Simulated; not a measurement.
**Geometry relaxation of GdZr5Si6O24 (part 1 of 4)**

The run: geometry relaxation of GdZr5Si6O24 (defect cell, 36 atoms in the cell). Method and program: DFT PBEsol, scalar-relativistic, plane waves, PAW, spin-polarised.

The structure derives from a Materials Project entry. It belongs to a series of runs on one base structure; here: Gd_Zr, charge +0, atoms relaxed at the host's cell. Figures and captions count atoms from 1; the log counts them from 0 in places.

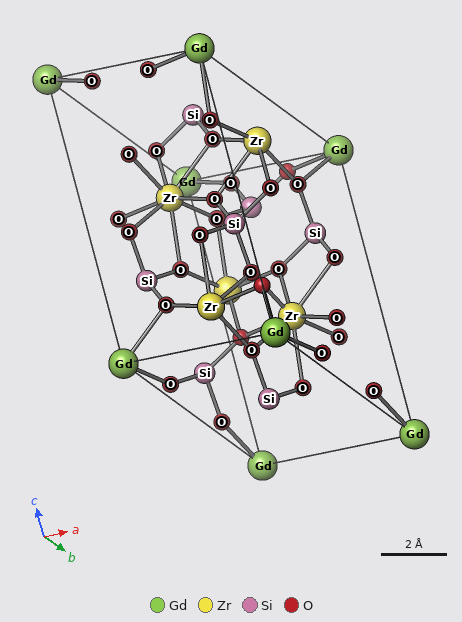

The input geometry (ball-and-stick view of the cell of the calculation, seen at an oblique angle). An atom can appear more than once, as a periodic image.

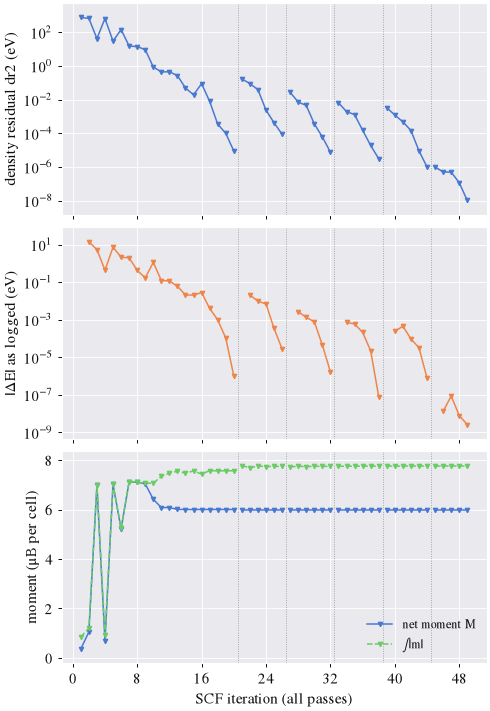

Convergence of the self-consistent field: density residual dr2, size of the energy change and magnetic moment against the SCF iteration. The dotted lines part the SCF passes of the relaxation: geometry steps, rejected trials and re-solves on a re-selected basis. The 6 passes take 5 to 20 iterations each, 49 in all. The net moment goes from 0.4 to 6.0 μB per cell, with excursions between 0.4 and 7.1 on the way.

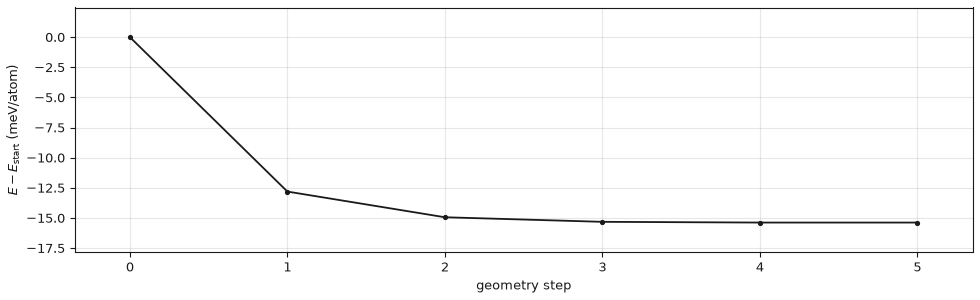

Progress of the relaxation, step by step (the first geometry is step 0 here and step 1 in the log).

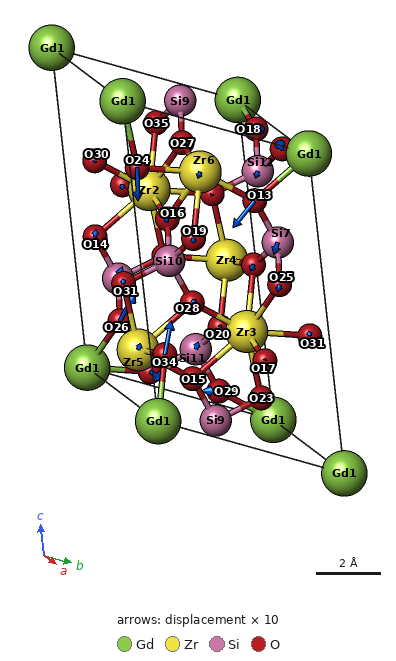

The starting structure with the displacements as blue arrows, magnified 10 times (ball-and-stick view of the cell of the calculation, seen slightly off an axis). The largest moves, 0.11 Å, are those of O13, O24, O26 and O34. By element the largest moves are O 0.11 Å, Si 0.04 Å, Zr 0.02 Å. Gd stays in place. The cell doesn't change. Among the contacts that change: Gd1–O13 2.263 → 2.374 Å, Gd1–O18 2.129 → 2.182 Å, Zr5–O26 2.129 → 2.105 Å, Zr5–O18 2.263 → 2.241 Å. Among the angles that change: O26–Si8–O34 96.9° → 102.1°, Zr5–O34–Si8 149.6° → 154.6°, O18–Si12–O21 96.9° → 92.0°. Over 5 geometry steps the energy falls by 15.4 meV per atom. Largest force component: 2.1 eV/Å at the start, 0.019 eV/Å at the end. (Atoms are counted from 1 in the order of the input.)

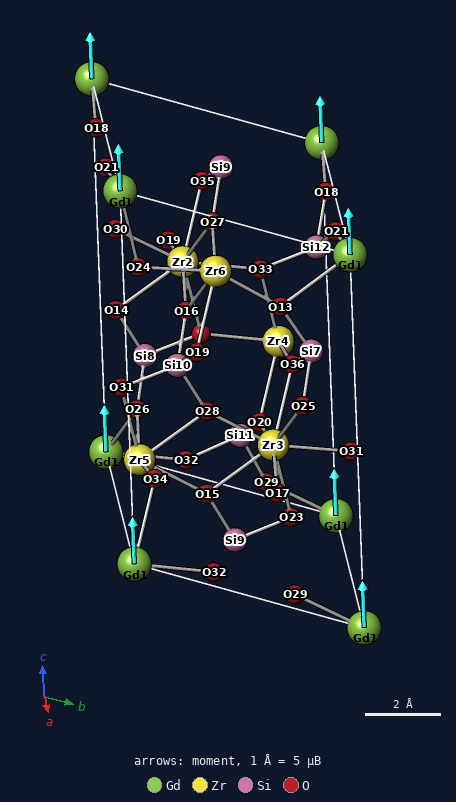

Magnetic moments of the sites as teal arrows (ball-and-stick view of the cell of the calculation, seen at an oblique angle; atoms are numbered from 1 in the order of the input); small moments hardly show. The run is collinear, so the axis drawn is arbitrary. Site moments: Gd1 (6.62 μB); O18, O21, O29, O32 (−0.10 μB). They are counted near the atoms and needn't add up to the moment of the cell.

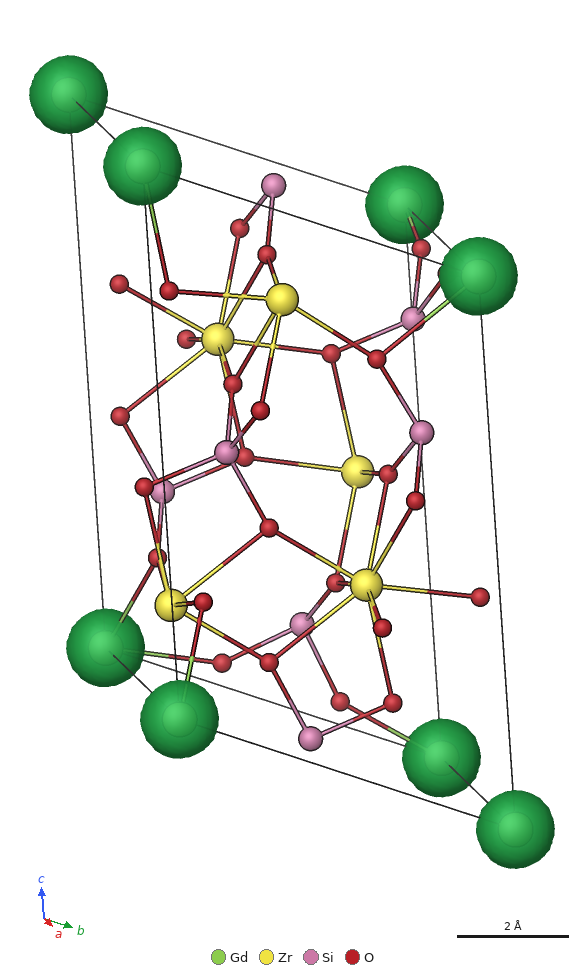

Isosurface of the magnetisation density (up minus down) at +1 e/Å³ (green), seen slightly off an axis. Sticks mark near contacts. The outline is the calculation cell. The largest spin moments sit on Gd: +6.6 μB in one cell of 36 atoms: a single local moment. The cell of the calculation (36 atoms) carries 6.0 μB net. The fields are those of the smooth PAW valence density.

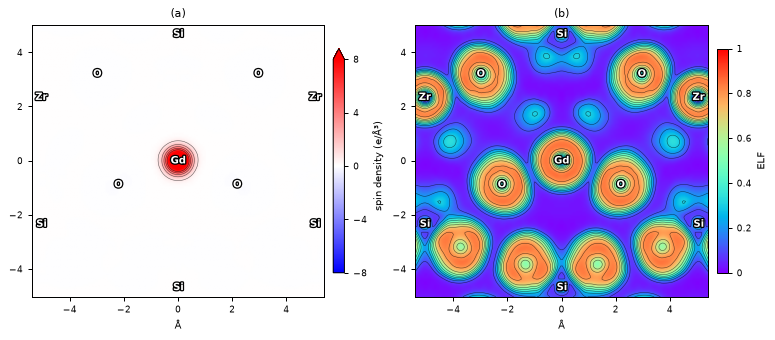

(a) spin density (up minus down); (b) ELF on the (110) plane of the calculation cell. The section cuts through Gd, Zr, Si and O sites. Zr–O (2.26 Å): the ELF peaks at about 0.85 in the valence shell of O, 0.6 Å from its nucleus, and drops to about 0.15 between the two atoms; no shared pair; the contact is polar. Gd–O (2.37 Å): the ELF peaks at about 0.85 in the valence shell of O, 0.6 Å from its nucleus, and drops to about 0.15 between the two atoms; a polar contact without a shared pair, in a metal. The strong features right at Gd and Zr lie inside the PAW spheres (semicore, d or f shells) and say nothing about bonding. The largest spin moments sit on Gd: +6.6 μB in one cell of 36 atoms: a single local moment. The cell of the calculation (36 atoms) carries 6.0 μB net.

These pictures come from the run below.

The input:
```yaml
crystal:
  lattice:
    - [-6.6161706959, 0.0, 0.0]
    - [0.0, 6.6161706959, 0.0]
    - [3.308085348, -3.308085348, -8.9654081506]
  atoms:
    - { symbol: Gd, position: [0.0, 0.0, 0.0], spin: 7.0 }
    - { symbol: Zr, position: [0.3333333333, 0.3333333333, 0.6666666667] }
    - { symbol: Zr, position: [0.6666666667, 0.6666666667, 0.3333333333] }
    - { symbol: Zr, position: [0.25, 0.75, 0.5] }
    - { symbol: Zr, position: [0.5833333333, 0.0833333333, 0.1666666667] }
    - { symbol: Zr, position: [0.9166666667, 0.4166666667, 0.8333333333] }
    - { symbol: Si, position: [0.8333333333, 0.8333333333, 0.6666666667] }
    - { symbol: Si, position: [0.1666666667, 0.1666666667, 0.3333333333] }
    - { symbol: Si, position: [0.5, 0.5, 1.0] }
    - { symbol: Si, position: [0.75, 0.25, 0.5] }
    - { symbol: Si, position: [0.0833333333, 0.5833333333, 0.1666666667] }
    - { symbol: Si, position: [0.4166666667, 0.9166666667, 0.8333333333] }
    - { symbol: O, position: [0.893673774, 0.709302957, 0.7873475479] }
    - { symbol: O, position: [0.2270071073, 0.0426362904, 0.4540142146] }
    - { symbol: O, position: [0.5603404406, 0.3759696237, 0.1206808812] }
    - { symbol: O, position: [0.6259696237, 0.3103404406, 0.6206808812] }
    - { symbol: O, position: [0.959302957, 0.643673774, 0.2873475479] }
    - { symbol: O, position: [0.2926362904, 0.9770071073, 0.9540142146] }
    - { symbol: O, position: [0.9947112575, 0.3103404406, 0.6206808812] }
    - { symbol: O, position: [0.3280445909, 0.643673774, 0.2873475479] }
    - { symbol: O, position: [0.6613779242, 0.9770071073, 0.9540142146] }
    - { symbol: O, position: [0.2270071073, 0.4113779242, 0.4540142146] }
    - { symbol: O, position: [0.5603404406, 0.7447112575, 0.1206808812] }
    - { symbol: O, position: [0.893673774, 0.0780445909, 0.7873475479] }
    - { symbol: O, position: [0.9573637096, 0.7729928927, 0.5459857854] }
    - { symbol: O, position: [0.290697043, 0.106326226, 0.2126524521] }
    - { symbol: O, position: [0.6240303763, 0.4396595594, 0.8793191188] }
    - { symbol: O, position: [0.6896595594, 0.3740303763, 0.3793191188] }
    - { symbol: O, position: [0.0229928927, 0.7073637096, 0.0459857854] }
    - { symbol: O, position: [0.356326226, 0.040697043, 0.7126524521] }
    - { symbol: O, position: [0.6896595594, 0.0052887425, 0.3793191188] }
    - { symbol: O, position: [0.0229928927, 0.3386220758, 0.0459857854] }
    - { symbol: O, position: [0.356326226, 0.6719554091, 0.7126524521] }
    - { symbol: O, position: [0.9219554091, 0.106326226, 0.2126524521] }
    - { symbol: O, position: [0.2552887425, 0.4396595594, 0.8793191188] }
    - { symbol: O, position: [0.5886220758, 0.7729928927, 0.5459857854] }
  host:
    lattice:
      - [-3.308085348, 3.308085348, 2.9884693835]
      - [3.308085348, -3.308085348, 2.9884693835]
      - [3.308085348, 3.308085348, -2.9884693835]
    atoms:
      - { symbol: Zr, position: [0.0, 0.0, 0.0] }
      - { symbol: Zr, position: [0.75, 0.25, 0.5] }
      - { symbol: Si, position: [0.5, 0.5, 0.0] }
      - { symbol: Si, position: [0.25, 0.75, 0.5] }
      - { symbol: O, position: [0.1346078612, 0.3189786781, 0.8156291831] }
      - { symbol: O, position: [0.0689786781, 0.753349495, 0.6843708169] }
      - { symbol: O, position: [0.0689786781, 0.3846078612, 0.3156291831] }
      - { symbol: O, position: [0.503349495, 0.3189786781, 0.1843708169] }
      - { symbol: O, position: [0.6810213219, 0.496650505, 0.8156291831] }
      - { symbol: O, position: [0.6153921388, 0.9310213219, 0.6843708169] }
      - { symbol: O, position: [0.246650505, 0.9310213219, 0.3156291831] }
      - { symbol: O, position: [0.6810213219, 0.8653921388, 0.1843708169] }
basis:
  ecutwfc: 420
  xc_grid: 2
kpoints:
  mp_grid: { grid: [2, 2, 2], shift: [0.0, 0.0, 0.0] }
hamiltonian:
  xc: pbesol
scf:
  occupations: { method: gaussian, width: 0.02 }
  lower_state_search: "off"
output:
  forces: true
  stress: false
  eigenvalues: true
  populations: true
  hubbard: { sites: [{ species: Gd, l: f }] }
  charged_corrections:
    defect_position: [0.0, 0.0, 0.0]
    epsilon: [[13.0019, 0.0, 0.0], [0.0, 13.0019, 0.0], [0.0, 0.0, 12.2346]]
  write_density: true
  write_potential: true
  elf: true
  volumetric_format: npy
magnetization:
  spin_polarized: true
relax:
  adjacent_minimum: "off"
  f_tol: 0.03
  max_steps: 40
```

Launched with:
```bash
dft run input.yaml --threads 8 --pin off --max-ram 16384MiB --backend cpu --events-out ev --progress --plain --runs-dir out
```

Output:
```
Gd: projections on atomic orbitals take those of the free atom [Kr 4d10] 4f7 5s2 5p6 5d1 6s2, of charge +0.00 (hamiltonian.pseudopotentials.projection_atoms); the dataset's partial waves leave at most 2.5e-4 of an orbital's norm unspanned inside its sphere
Engine: dft, aarch64-unknown-linux-gnu
Pseudopotentials: kind: paw
Pseudopotential: Gd, paw, valence charge 18, recommended cutoff 420 eV (normal), Gd.paw
Pseudopotential: Zr, paw, valence charge 12, recommended cutoff 420 eV (normal), Zr.paw
Pseudopotential: Si, paw, valence charge 4, recommended cutoff 420 eV (normal), Si.paw
Pseudopotential: O, paw, valence charge 6, recommended cutoff 420 eV (normal), O.paw
Functional definition: PBEsol
  exchange = pbesol_x
  correlation = pbesol_c
Crystal: 36 atoms, lattice volume = 392.449 Å³
Basis set: ecut = 420 eV, 7621 PW (Γ), exchange–correlation on 90×90×144 points (8 copies of the dense FFT grid, shifted against one another)
Bands: 163, of which v1, the nominal top of the filled ones, is band 123 counted from 1 (122 counted from 0)
Symmetry: 8 space group operations
Space group: I-4m2 (ITA 119), of the structure as read, at distance tolerance 7.3e-5 Å
Magnetic group: BNS 119.315 (UNI 975), of the structure as read, at distance tolerance 7.3e-5 Å
k-points: 4 of 8
Non-local potential: Gd, projectors of the file, l = 0: 3, l = 1: 2, l = 2: 2, l = 3: 3
Non-local potential: Zr, projectors of the file, l = 0: 3, l = 1: 2, l = 2: 2, l = 3: 2
Non-local potential: Si, projectors of the file, l = 0: 2, l = 1: 2, l = 2: 2
Non-local potential: O, projectors of the file, l = 0: 2, l = 1: 2, l = 2: 1
PAW form: soft (Blöchl's): semilocal exchange-correlation on the pseudo side does not see the compensation charge
PAW frozen core: Gd, regenerated for the run's functional, and the local potential with it (the file was generated under x = pbe(κ = 0.804, μ = 0.2195149727645171), c = pbe(β = 0.06672455060314922))
PAW frozen core: Zr, regenerated for the run's functional, and the local potential with it (the file was generated under x = pbe(κ = 0.804, μ = 0.2195149727645171), c = pbe(β = 0.06672455060314922))
PAW frozen core: Si, regenerated for the run's functional, and the local potential with it (the file was generated under x = pbe(κ = 0.804, μ = 0.2195149727645171), c = pbe(β = 0.06672455060314922))
PAW frozen core: O, regenerated for the run's functional, and the local potential with it (the file was generated under x = pbe(κ = 0.804, μ = 0.2195149727645171), c = pbe(β = 0.06672455060314922))
PAW one-centre angular grid: Gd, 590 points (default); XC on 64 Gauss nodes
PAW one-centre angular grid: Zr, 590 points (default); XC on 64 Gauss nodes
PAW one-centre angular grid: Si, 110 points (default); XC on 64 Gauss nodes
PAW one-centre angular grid: O, 110 points (default); XC on 64 Gauss nodes
Initial density: superposition of atomic densities (chi_scale 0.1, normalization cell, long waves kept (reshape's long-wave potential 0.15 eV rms))
Starting moments: Σ|m| = 7 μB on 1 of 36 sites
Initial wavefunctions: pseudopotential atomic-orbital guess
Functional: x = pbesol(κ = 0.804, μ = 0.12345679012345678), c = pbesol(β = 0.046)
```

Run time: the PBEsol relaxation behind this (36 atoms in its input) needed 50 s of wall time on 8 threads of Arm Neoverse V1, with a peak memory of 2.2 GiB. The machine was shared, so the time is rough. The program was a development build.
